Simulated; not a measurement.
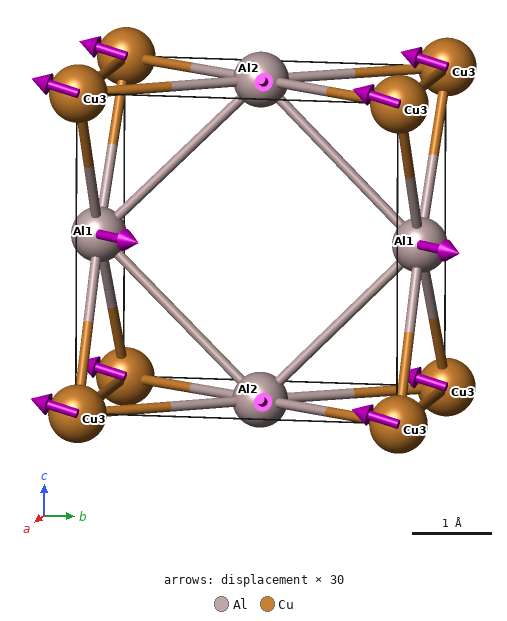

This is a relaxation of crystalline Al$_{2}$Cu (set up in P1). The starting structure is drawn; purple arrows show the displacements (the part carried along by the change of the cell is left out), 30 times their true length.

A ball-and-stick model of the cell of the calculation, reduced to other axes, seen slightly off an axis. Lengths and directions refer to the drawn axes.

Case: all atoms moved at random, sigma 0.02 Å for each component, cell strained at random, sigma 0.01; relaxed back.

Theory: DFT r2SCAN, scalar-relativistic, plane waves, PAW. Settings: plane-wave cutoff 500 eV; k-point mesh 8 × 8 × 12; occupations gaussian; smearing width 0.15 eV; no spin polarisation; cell and atoms relaxed; force threshold 0.01 eV/Å; at most 80 steps.

### Describe the change and its energy.

The energy falls by 5.4 meV per atom in 3 accepted moves (4 points after the start). The largest force component goes from 0.13 to 0.00095 eV/Å. Pressure: −2.07 GPa at the start and 0.00 GPa at the end. At 1 point the geometry stayed and the basis and grid were re-selected for the new cell (energy shift of 0.1 meV per atom at most each time). The largest move relative to the cell is that of Al1, 0.022 Å roughly along [1 1 0]. By element the largest moves are Al 0.022 Å, Cu 0.022 Å. Cell: a 2.846 → 2.842 Å (−0.1 %), b 4.173 → 4.097 Å (−1.8 %), c 4.110 → 4.097 Å (−0.3 %), α 89.7° → 90.0°, β 90.7° → 90.0°, γ 89.6° → 90.0°. Volume −2.2 %. Some distances before and after: Al2–Cu3 2.549 → 2.493 Å, Al1–Al2 2.952 → 2.897 Å, Al1–Cu3 2.528 → 2.493 Å, Al2–Cu3 (another image) 2.520 → 2.493 Å. Within 0.06 Å the space group is P2 at the start and P4/mmm at the end; at a tighter tolerance it can be lower. The run took 85 s on 2 threads of Intel(R) Xeon(R) 6975P-C (Granite Rapids), with other jobs on the host, peak memory 0.87 GiB.
